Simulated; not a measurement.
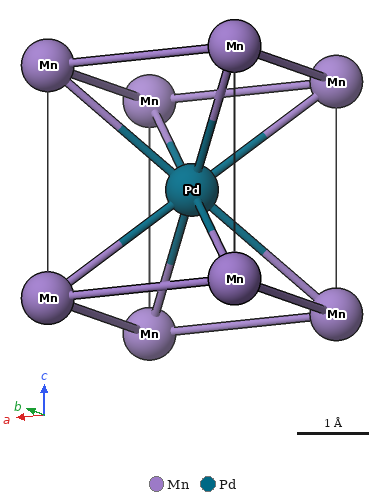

Normal modes of a crystal of MnPd, at the zone centre. A ball-and-stick model of the cell of the calculation, seen from a free direction.

Level of theory: DFT PBE, scalar-relativistic, plane waves, PAW.

Input
```yaml
crystal:
  lattice:
    - [3.0092781067, 0.0, 0.0]
    - [0.0, 3.0092781067, 0.0]
    - [0.0, 0.0, 3.3549884685]
  atoms:
    - { symbol: Mn, position: [0.0, 0.0, 0.0], spin: 4.35 }
    - { symbol: Pd, position: [0.5, 0.5, 0.5], spin: 0.4 }
basis:
  ecutwfc: 420
kpoints:
  mp_grid: { grid: [20, 20, 16] }
hamiltonian:
  xc: pbe
scf:
  occupations: { method: gaussian, width: 0.2 }
output:
  eigenvalues: true
  populations: true
magnetization:
  spin_polarized: true
phonons:
  method: dfpt
  eigenvectors: true
```

Run as
```bash
dft run input.yaml --threads 1 --pin off --max-ram 2560MiB --backend cpu --events-out ev --progress --plain --runs-dir out
```

The frequencies depend somewhat on the k-mesh and the smearing.

Give the spectrum at this point.

Answer. The calculation's cell holds 2 atoms, so there are 3 optical modes, in 2 levels. The optical modes span E_u + A₂u. No level is unstable.

```csv
level,symmetry,frequency (cm⁻¹),activity
1,E_u,184,infrared-active
2,A₂u,206,infrared-active
```

The crystal is a metal, so free carriers screen the infrared response.

The displacement patterns (one member of each degenerate set):

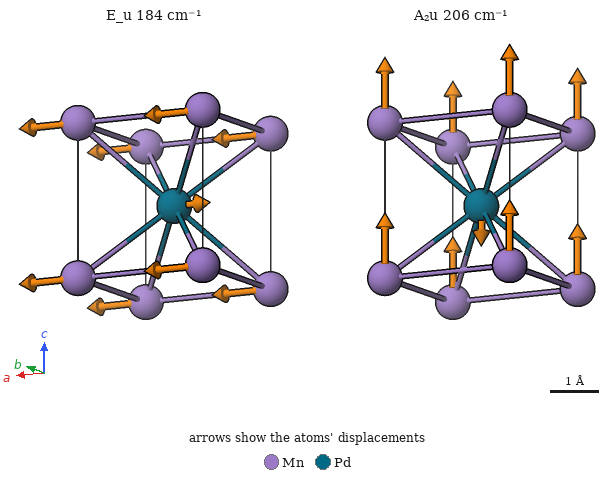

Cost: the PBE phonon run behind this took 17 min (wall time) on one thread of Arm Neoverse V2, with a peak memory of 2.3 GiB. The host was shared, and the program was a development build.
